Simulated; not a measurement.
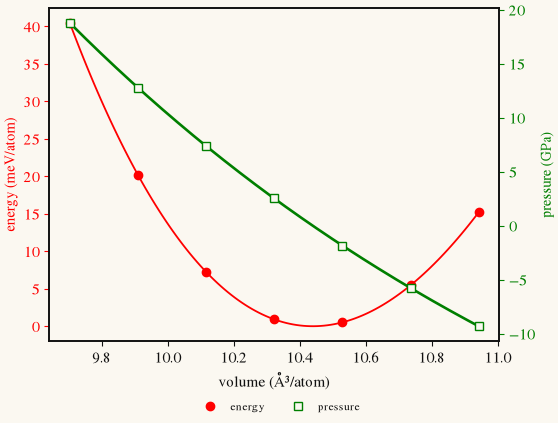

The figure shows the energy and pressure against volume for TiO, space group P-62m (No. 189).

Cell as given: a = 4.989 Å, b = 4.989 Å, c = 2.873 Å, α = 90.00°, β = 90.00°, γ = 120.00°; 6 atoms.

Method: plane-wave DFT, no spin polarisation; energies at scaled volumes of the given cell, shape and fractions fixed, counted from the fit's minimum, third-order Birch-Murnaghan fit. Level: PBE.

- k mesh: 6×6×9
- occupations: Fermi–Dirac
- smearing width: 0.05 eV
- potentials: built-in PAW
- wave cutoff: 420 eV
- density cutoff: 1680 eV

Question: How stiff is the solid, and where is its volume at rest?

Answer: A third-order Birch–Murnaghan fit gives V0 = 10.44 Å³/atom, B0 = 219 GPa and B′ = 4.3.

Question: Read off the course of the pressure.

Answer: It falls from 18.78 GPa at volume 9.70 Å³/atom to −9.31 GPa at 10.94 Å³/atom, and changes sign near 10.44 Å³/atom.

Note: the atomic fractions, and in a volume scan the shape, are frozen while scaling, which makes layered, chain and framework solids too stiff.

Cost: the PBE equation of state behind this (6 atoms in its input) took 26 s on 2 threads of Intel Xeon at 2.7 GHz. The host was shared, so the time is rough. The program was a development build.
